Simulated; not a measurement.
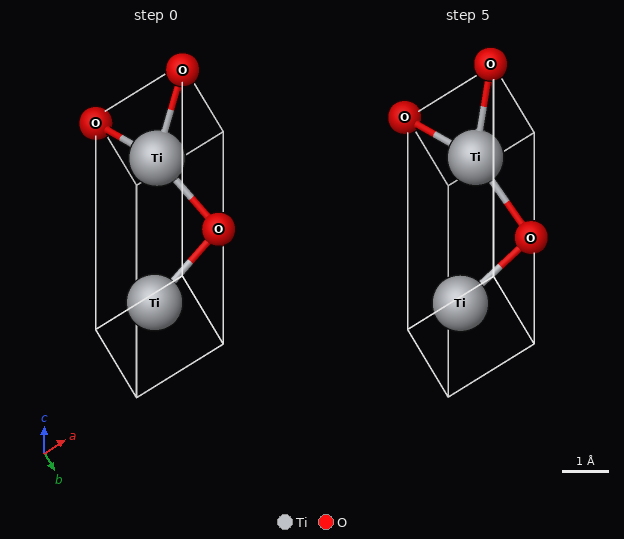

The structure of solid TiO (set up in P1) before (left) and after (right) a relaxation, at one scale.

The picture is a ball-and-stick view of the cell of the calculation, seen from a free direction.

Case: cure: more steps.

All numbers below come from DFT r2SCAN, scalar-relativistic, plane waves, PAW.

The input:
```yaml
crystal:
  lattice:
    - [2.8516080131, 0.0, 0.0]
    - [-1.4258040066, 2.469564981, 0.0]
    - [0.0, 0.0, 5.567503]
  atoms:
    - { symbol: Ti, position: [0.3513609107, 0.6974201945, 0.2623449078] }
    - { symbol: Ti, position: [0.5864356228, 0.257773511, 0.7413264089] }
    - { symbol: O, position: [-0.0080750877, 0.0243527728, -0.0198194323] }
    - { symbol: O, position: [-0.0170790925, -0.0765522673, 0.520432862] }
basis:
  ecutwfc: 500
kpoints:
  mp_grid: { grid: [12, 12, 4] }
hamiltonian:
  xc: r2scan
scf:
  occupations: { method: gaussian, width: 0.1 }
output:
  forces: true
  stress: true
  eigenvalues: true
relax:
  adjacent_minimum: "off"
  f_tol: 0.005
  max_steps: 100
  cell: { stress_tol: 0.05 }
```

Command:
```bash
dft run input.yaml --threads 1 --pin off --max-ram 2560MiB --backend cpu --events-out ev --progress --plain --runs-dir out
```

> Summarise the run.

The energy falls by 0.654 eV per cell of the calculation in 4 accepted moves (5 points after the start). The largest force component goes from 1.9 to 0.00033 eV/Å. The pressure goes from 2.82 to 0.02 GPa. The SCF was repeated once at an unchanged geometry on a basis and grid sized afresh for the cell, which shifted the energy by 0.8 meV per cell of the calculation at most. The atom that moves furthest relative to the cell is O4 (0.19 Å along [0 3 −1]). By element the largest moves are O 0.19 Å, Ti 0.17 Å. The volume changes by −2.2 %, with a = b 2.852 → 2.826 Å (−0.9 %), c 5.568 → 5.541 Å (−0.5 %). Among the contacts that change: Ti1–O4 2.392 → 2.140 Å, Ti1–Ti2 3.007 → 3.215 Å, Ti2–O4 1.935 → 2.140 Å, Ti1–O3 2.312 → 2.140 Å. Among the angles between lasting bonds that change: Ti1–O4–Ti2 169.4° → 180.0°, Ti1–O4–Ti2 169.9° → 180.0°, Ti1–O4–Ti2 88.2° → 97.4°. The space group (tolerance 0.01 Å) goes from P1 (No. 1) to P6_3/mmc (No. 194). Cost: 6.5 min on 1 thread of Arm Neoverse V2, with other jobs on the host, peak memory 0.71 GiB.
